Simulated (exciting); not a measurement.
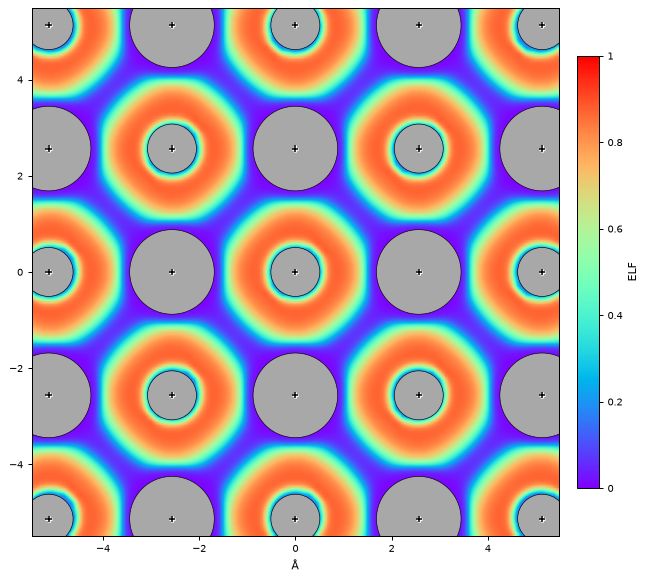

The ELF on a plane through atoms (crosses mark nuclei in the plane; grey discs cover the cores).

Method: Kohn-Sham DFT of a periodic cell, PBE, all-electron LAPW+lo, shipped species files in exciting sodium.

Candidates:
A. Ta, a = 2.80 Å, b = 2.83 Å, c = 2.89 Å, α = 109.34°, β = 108.59°, γ = 108.71°. Space group P-1.
B. LiCl, a = 5.13 Å, b = 5.13 Å, c = 5.13 Å, α = 90.00°, β = 90.00°, γ = 90.00°. Space group Fm-3m.
C. BN, a = 3.63 Å, b = 3.63 Å, c = 3.63 Å, α = 90.00°, β = 90.00°, γ = 90.00°. Space group F-43m; a cell that goes back to a database of computed crystals (as listed there, or changed since), not necessarily the ambient phase.

Question: Which candidate gave the map?

Answer: Candidate B: LiCl on the (100) plane of the conventional cell, which holds Cl and Li. Li–Cl (2.56 Å): the ELF peaks at about 0.85 in the valence shell of Cl, 0.9 Å from its nucleus, and falls to about 0 next to Li: a closed-shell, largely ionic contact.

Timing: 3 timed runs behind this (PBE single point) took 73 s to 12 min of wall time each, on one thread of Arm Neoverse V1 or Arm Neoverse V2. Launch command: `OMP_NUM_THREADS=1 exciting_smp`. The hosts were shared, so the times are rough.
